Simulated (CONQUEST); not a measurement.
# A series of single points on BN

System: BN (Fmm2, 8 atoms in the cell).
Method: Kohn-Sham DFT of a periodic cell, PBE, PseudoDojo NC PBE, no spin polarisation (CONQUEST 1.3).

The 7 runs differ only in the geometry, by an even scaling of the cell at fixed fractional positions. The structure derives from a Materials Project entry.

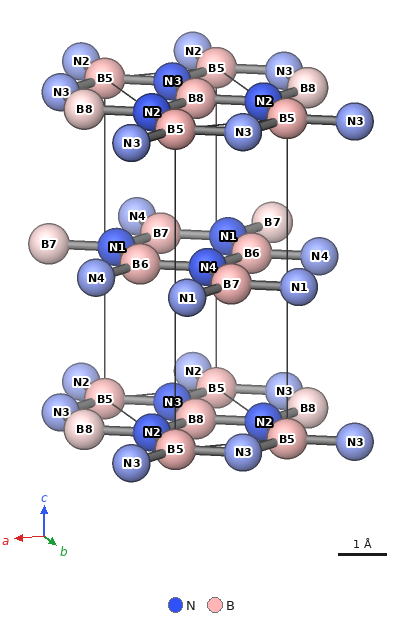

Figure 1. The structure of run 4 (ball-and-stick view of the cell of the calculation, seen at an oblique angle; neighbours outside the cell are drawn fainter; atoms are numbered from 1 in the order of the input).

**Input of run 4**
```
IO.Title BN
IO.Coordinates coords.dat
IO.FractionalAtomicCoords T
IO.Iprint 2
IO.Iprint_init 1
General.NumberOfSpecies 2
General.PseudopotentialType hamann
AtomMove.TypeOfRun static
AtomMove.FullStress T
Grid.PointsAlongX 32
Grid.PointsAlongY 48
Grid.PointsAlongZ 80
DM.SolutionMethod diagon
Diag.MPMesh T
Diag.GammaCentred T
Diag.MPMeshX 11
Diag.MPMeshY 6
Diag.MPMeshZ 4
Diag.kT 0.00183747
minE.SCTolerance 1e-6
SC.MaxIters 100
IO.AtomChargeOutput T
%block ChemicalSpeciesLabel
1 14.010 N
2 10.810 B
%endblock
```

Command:
```bash
Conquest
```

Lattice vectors (Å) and fractional positions of run 4:
```
   2.503264    0.000000    0.000000
   0.000000    4.332182    0.000000
   0.000000    0.000000    6.990632
N   0.000000  0.166651  0.500000
N   0.000000  0.666651  0.000000
N   0.500000  0.166651  0.000000
N   0.500000  0.666651  0.500000
B   0.000000  0.000049  0.000000
B   0.000000  0.500049  0.500000
B   0.500000  0.000049  0.500000
B   0.500000  0.500049  0.000000
```

Run 2 has the same physical settings and fractional positions; its lattice vectors (Å) are:
```
   2.469432    0.000000    0.000000
   0.000000    4.273632    0.000000
   0.000000    0.000000    6.896152
```

**Results, with one run withheld**

```tsv
run	volume per atom (Å³)	free energy per atom, from the lowest run given (meV)	pressure (GPa)	gap on the mesh (eV)
1	8.908	50.44	21.96	3.80
2	9.097	?	?	?
3	9.287	12.69	10.29	3.78
4	9.476	3.48	5.32	3.77
5	9.666	0.00	0.59	3.76
6	9.855	1.87	−3.61	3.75
7	10.045	8.43	−7.50	3.74
```

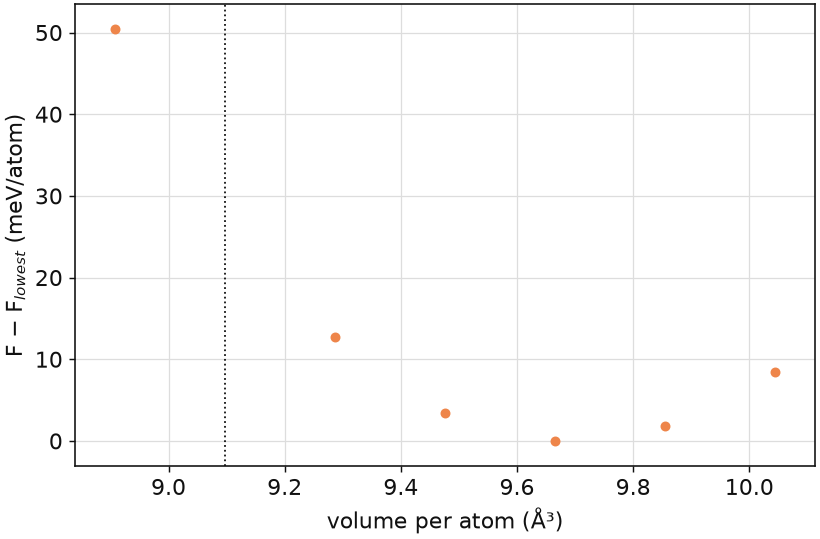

Figure 2. Free energy per atom of the runs given; the dotted line marks run 2.

What should run 2 give?

A cubic polynomial in V^(−2/3) (the Birch–Murnaghan form), fitted to the 6 runs given, misses them by at most 0.05 meV per atom. With x = V^(−2/3) − 0.22251 Å⁻², it reads F = 2.011 + 1596.6 x + 3.1262e+05 x² − 3.491e+05 x³ (meV per atom). At run 2 it gives 28.18 meV per atom, and the run itself gives 28.10. The slope of the fit gives a pressure −dF/dV of 15.90 GPa there, and the run prints 15.88 GPa. The fit has its minimum at 9.693 Å³ per atom, where V d²F/dV² gives 224 GPa. Cell shape and fractional positions are held, so this is the stiffness under even scaling; the relaxed bulk modulus wasn't computed and can be far lower in a crystal of layers, chains or molecules like this one. The gap on the mesh goes, without turning, from 3.80 eV in run 1 to 3.74 eV in run 7; run 2 has 3.79 eV. These are gaps of this functional on this mesh, which can miss the band edges; they aren't the measured gap.

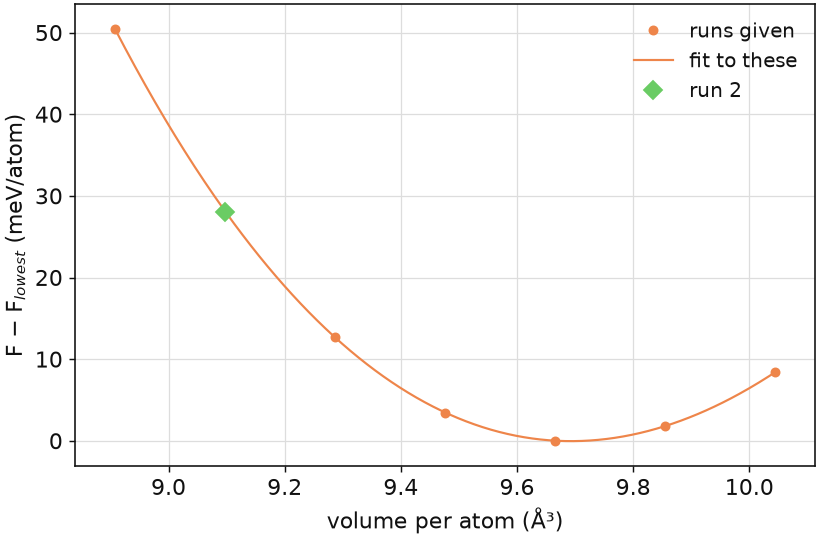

Figure 3. The fit and the withheld run.

**Some lines of the output (run 2)**
```
[...]
      Using Fermi-Dirac smearing
          DFT Total Energy                 :       -53.344292530556046 Ha
          DFT Total Energy                 :       -53.555091025601740 Ha
          DFT Total Energy                 :       -53.571776212762224 Ha
          DFT Total Energy                 :       -53.572345999013727 Ha
          DFT Total Energy                 :       -53.572360682675487 Ha
          DFT Total Energy                 :       -53.572360746082737 Ha
          DFT Total Energy                 :       -53.572360746770983 Ha
      |* DFT total energy        =       -53.572360746770983 Ha
    force: Average pressure:     15.87986375 GPa
```

Notes: With a small basis of atomic orbitals these values can differ much from converged plane-wave results.

Cost: 7 timed runs behind this (PBE equation of state) took 2.7 to 3.5 min of wall time each (median 2.9 min), on one thread of Intel Xeon Platinum 8375C (Ice Lake). The hosts were shared with other jobs.
